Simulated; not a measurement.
Input of the run:

```
crystal:
  lattice:
    - [1.6421288569, 0.9480835376, 6.3169382804]
    - [-1.6421288569, 0.9480835376, 6.3169382804]
    - [0.0, -1.8961670752, 6.3169382804]
  atoms:
    - { symbol: In, position: [0.5, 0.5, 0.5] }
    - { symbol: Ag, position: [0.0, 0.0, 0.0] }
    - { symbol: O, position: [0.109969549, 0.109969549, 0.109969549] }
    - { symbol: O, position: [0.890030451, 0.890030451, 0.890030451] }
  host: atoms
kpoints:
  mp_grid: { grid: [6, 6, 6] }
  band_path:
    path:
      - [0.0, 0.0, 0.0]
      - [0.5, 0.5, 0.5]
      - [0.818316143, 0.181683857, 0.5]
      - [0.5, -0.181683857, 0.181683857]
      - [0.5, 0.0, 0.0]
      - [0.3408419285, -0.3408419285, 0.0]
      - [0.6591580715, 0.0, 0.3408419285]
      - [0.5, 0.0, 0.5]
      - [0.0, 0.432292, -0.432292]
    npoints: 1
hamiltonian:
  xc:
    exchange: pbe
    correlation: pbe
    exx: { coeff: inverse_dielectric }
scf:
  occupations: { method: fixed }
  n_extra_bands: 5
output:
  forces: true
  stress: true
  eigenvalues: true
```

Launched with:
```bash
dft run input.yaml --threads 2 --pin off --max-ram 2211MiB --backend cpu --events-out ev --progress --plain --runs-dir out
```

What does the calculation give for the electronic structure?

There is a gap; over the k points computed it is 1.72 eV (indirect; the smallest direct gap is 2.58 eV). Within the window shown, the tallest peak of the filled states lies 3.5 eV under the valence-band top, at about 7.4 states per eV and cell.

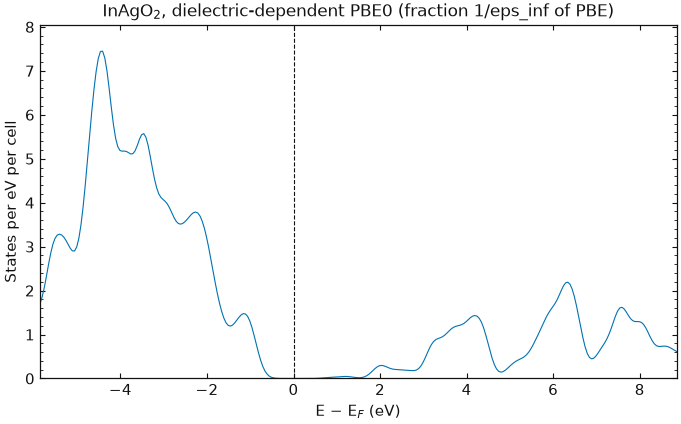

Density of states. Energies are counted from the Fermi level, put mid-gap where there is a gap. The curve is built from the levels of the k mesh with Gaussians 0.4 eV wide, which also blur the band edges.

The run behind this (4 atoms in its input) needed 8.8 min on 2 threads (processor not recorded). The program was a development build.
